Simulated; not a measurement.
Geometry relaxation of AlRu (part 2 of 2)

The same run, continued: AlRu (Pm-3m, 2 atoms in the cell); DFT PBE, scalar-relativistic, plane waves, PAW, no spin polarisation; cutoff 420 eV, 14×14×14 k-mesh, Gaussian smearing of 0.1 eV. The structure derives from an entry of the Crystallography Open Database.

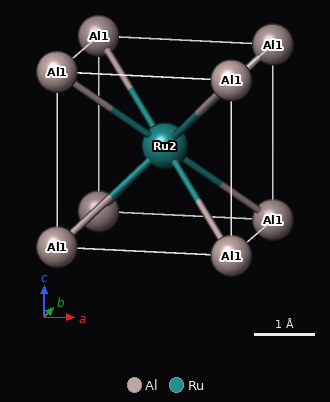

Fig. 1: The geometry at step 3 of the log (ball-and-stick view of the cell of the calculation, seen slightly off an axis; atoms are numbered from 1 in the order of the input).

```
basis re-selected at this cell: Δ(F+E_penalty+E_count) = -1.453e-4 eV, ΔP = +0.001 GPa vs the last step (what re-selecting the basis moved, of the pressure what is left beyond the Pulay correction that the steps carried, after the strain that the cell walked since its last selection, with what the two solves' SCF thresholds leave and, on support functions, any second-order correction that the steps lacked; it is no measure of the basis error at this ecutwfc). The dense FFT grid was sized anew with the basis: this SCF ran on 24×24×24 points, the steps before it on 20×20×20, so part of this shift can come from that change (see relax.cell in the input reference). This SCF's stress stands 1.12e-2 GPa from its target on what of the cell is left free (relax.cell.stress_tol is 5.00e-2 GPa) and its largest allowed force component is 2.68e-30 eV/Å (relax.f_tol is 5.00e-3 eV/Å): within both
SCF converged after 8 iterations
Free energy (F): -6417.466788 eV
Harris-Foulkes:  -6417.466788 eV  (|F-HF|=9.09e-13)
Internal energy: -6417.456951 eV  (E = F + TS)
E sigma→0 (E₀):  -6417.461870 eV
Entropy (-TS):   -0.009836 eV (-4.918 meV/atom)
Fermi energy:    15.871987 eV
--- Per-component energies (eV) ---
  E_band       = -123.929321
  E_kinetic    = 542.638920
  E_local      = -1810.028070  (includes V_loc(G=0)·N_el)
  E_nonlocal   = 354.556016
  E_hartree    = 643.068259
  E_xc         = -231.987844
  E_vxc        = -270.410042  (∫ρ·V_xc dr)
  E_paw        = -3929.170608  (= ΣΔE_a)
  E_vpaw       = -226.822492  (= ΣTr[D̂ρ^β])
  E_aug_tail   = -0.000169  (compensation charges beyond the density's cutoff)
  E_ewald      = -1986.533455
  E_smearing   = -0.009836  (= −TS)
  E_closure    = 0.000000  (closes the sum)
  Σ components = -6417.466788   (vs F -6417.466788, Δ=0.00e0)
--- Forces (eV/Å), atoms counted from 1 ---
  atom   1  Al    -0.00000000     0.00000000     0.00000000
  atom   2  Ru     0.00000000    -0.00000000    -0.00000000
  max |Σ_I F_I| component: 5.16e-30 eV/Å
--- Stress (GPa, compression-positive) ---
       -0.011193      -0.000000      -0.000000
       -0.000000      -0.011193      -0.000000
       -0.000000      -0.000000      -0.011193
  P = ⅓ Tr σ = -0.0112 GPa (-0.112 kbar)
--- Band table (eV; the first three rows and the last of 120) ---
  k-point 0: bands = ["-55.9153", "-25.8677", "-25.8677", "-25.8677", "6.2858", "12.3761", "12.3761", "16.0491", "16.0491", "16.0491", "21.8947", "21.8947", "21.8947", "26.7309"]
  k-point 1: bands = ["-55.9146", "-25.8777", "-25.8668", "-25.8668", "6.3826", "12.4092", "12.4101", "15.9282", "15.9282", "16.0610", "21.4121", "22.0898", "22.0898", "26.5163"]
  k-point 2: bands = ["-55.9126", "-25.9056", "-25.8645", "-25.8645", "6.6686", "12.4805", "12.5076", "15.6196", "15.6196", "16.0944", "20.3906", "22.6203", "22.6203", "25.9542"]
  k-point 119: bands = ["-55.8719", "-26.0207", "-26.0207", "-26.0207", "11.3151", "11.3151", "11.3151", "17.4718", "17.4718", "18.3790", "19.9747", "19.9747", "19.9747", "24.2923"]
--- Relaxed structure (3 steps of the walk, 3 accepted, 1 SCFs on fresh bases) ---
  F+E_penalty+E_count = -6417.46678755 eV   max|allowed force component| = 2.679e-30 eV/Å   (the final SCF, on the basis selected at the relaxed cell)
  cell:  # Å, volume = 27.1104 Å³
    - [3.004084724577869, 9.62964972193618e-35, 9.62964972193618e-35]
    - [9.62964972193618e-35, 3.004084724577869, 0.0]
    - [1.6049416203226964e-34, 0.0, 3.004084724577869]
  atoms:
    - { symbol: Al, position: [9.65668844958724e-35, 3.218896149865015e-35, 3.218896149864283e-35] }
    - { symbol: Ru, position: [0.5, 0.5, 0.5] }
```

## Trajectory as extended XYZ (Å, eV, eV/Å), 4 frames, from step=1 to step=4
```
2
Lattice="2.9916 0.0000 0.0000 0.0000 2.9916 0.0000 0.0000 0.0000 2.9916" Properties=species:S:1:pos:R:3:forces:R:3 step=1 energy=-6417.46410 pressure_GPa=2.60
Al    0.0000    0.0000    0.0000    0.0000   0.0000   0.0000
Ru    1.4958    1.4958    1.4958    0.0000   0.0000   0.0000
2
Lattice="3.0069 0.0000 0.0000 0.0000 3.0069 0.0000 0.0000 0.0000 3.0069" Properties=species:S:1:pos:R:3:forces:R:3 step=2 energy=-6417.46646 pressure_GPa=-0.59
Al    0.0000    0.0000    0.0000    0.0000   0.0000   0.0000
Ru    1.5035    1.5035    1.5035    0.0000   0.0000   0.0000
2
Lattice="3.0041 0.0000 0.0000 0.0000 3.0041 0.0000 0.0000 0.0000 3.0041" Properties=species:S:1:pos:R:3:forces:R:3 step=3 energy=-6417.46664 pressure_GPa=-0.01
Al    0.0000    0.0000    0.0000    0.0000   0.0000   0.0000
Ru    1.5020    1.5020    1.5020    0.0000   0.0000   0.0000
2
Lattice="3.0041 0.0000 0.0000 0.0000 3.0041 0.0000 0.0000 0.0000 3.0041" Properties=species:S:1:pos:R:3:forces:R:3 step=4 energy=-6417.46679 pressure_GPa=-0.01
Al    0.0000    0.0000    0.0000    0.0000   0.0000   0.0000
Ru    1.5020    1.5020    1.5020    0.0000   0.0000   0.0000
```

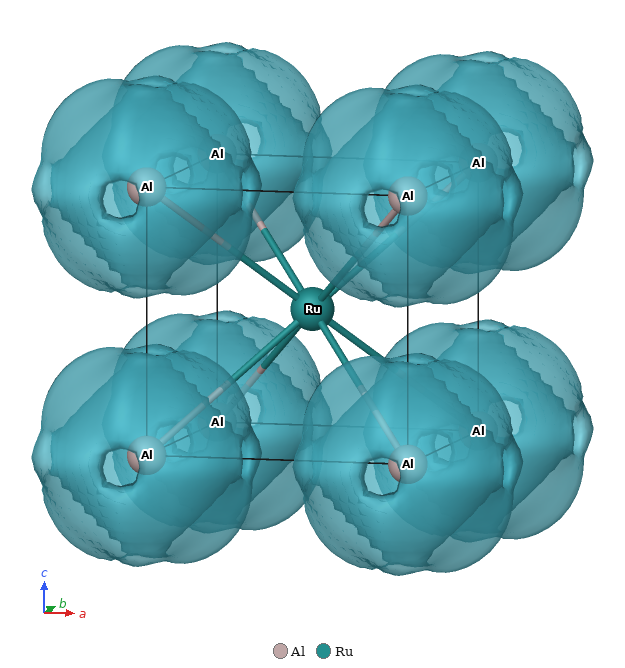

Fig. 2: Isosurface of the electron localisation function at 0.45 (cyan), seen slightly off an axis. Only the valence region is drawn (cores and ρ < 0.01 e/Å³ removed). Sticks mark near contacts. The outline is the cell set on symmetry axes. Values along some short contacts: Al–Ru (2.60 Å): the ELF is about 0.40 at the midpoint (no localised pair between them). The fields are those of the smooth PAW valence density.

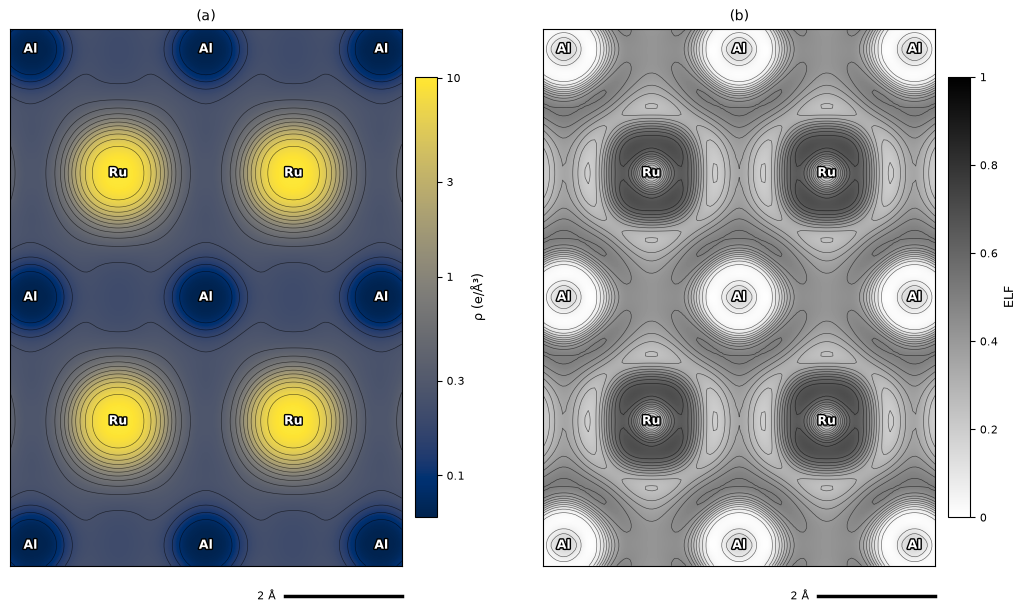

Fig. 3: (a) valence electron density; (b) electron localisation function on the (011̄) plane of the conventional cell. Al–Ru (2.60 Å): the density is about 0.35 e/Å³ at the midpoint; the ELF is about 0.40 at the midpoint; no shared electron pair. Away from the nuclei the density in this plane falls to 0.2 e/Å³ at its lowest. The strong features right at Ru lie inside the PAW spheres (semicore, d or f shells) and say nothing about bonding.

This output came from the following input.

## Input
```yaml
crystal:
  lattice:
    - [2.9916, 0.0, 0.0]
    - [0.0, 2.9916, 0.0]
    - [0.0, 0.0, 2.9916]
  atoms:
    - { symbol: Al, position: [0.0, 0.0, 0.0] }
    - { symbol: Ru, position: [0.5, 0.5, 0.5] }
basis:
  ecutwfc: 420
kpoints:
  mp_grid: { grid: [14, 14, 14] }
hamiltonian:
  xc: pbe
scf:
  occupations: { method: gaussian, width: 0.1 }
output:
  forces: true
  stress: true
  eigenvalues: true
  write_density: true
  write_potential: true
  elf: true
  volumetric_format: npy
relax:
  adjacent_minimum: "off"
  f_tol: 0.005
  max_steps: 80
  cell: { stress_tol: 0.05 }
```

Run as:
```bash
dft run input.yaml --threads 1 --pin off --max-ram 3072MiB --backend cpu --events-out ev --progress --plain --runs-dir out
```

## Summary

- outcome: converged
- space group (tolerance 0.01 Å): Pm-3m (221)
- electrons treated: 19
- free energy: −6417.4668 eV
- Fermi energy: 15.872 eV
- gap on the k-point mesh: none (metallic)
- pressure: −0.01 GPa
- final volume: 27.11 Å³
- largest force (length of the vector) at the end: under 0.001 eV/Å
- final cell: a = 3.004 Å, b = 3.004 Å, c = 3.004 Å, α = 90.00°, β = 90.00°, γ = 90.00°
- hardware: 1 thread of AMD EPYC (Zen 3), 32 GiB of memory available, shared host
- wall time: 8.2 s
- peak memory: 0.41 GiB
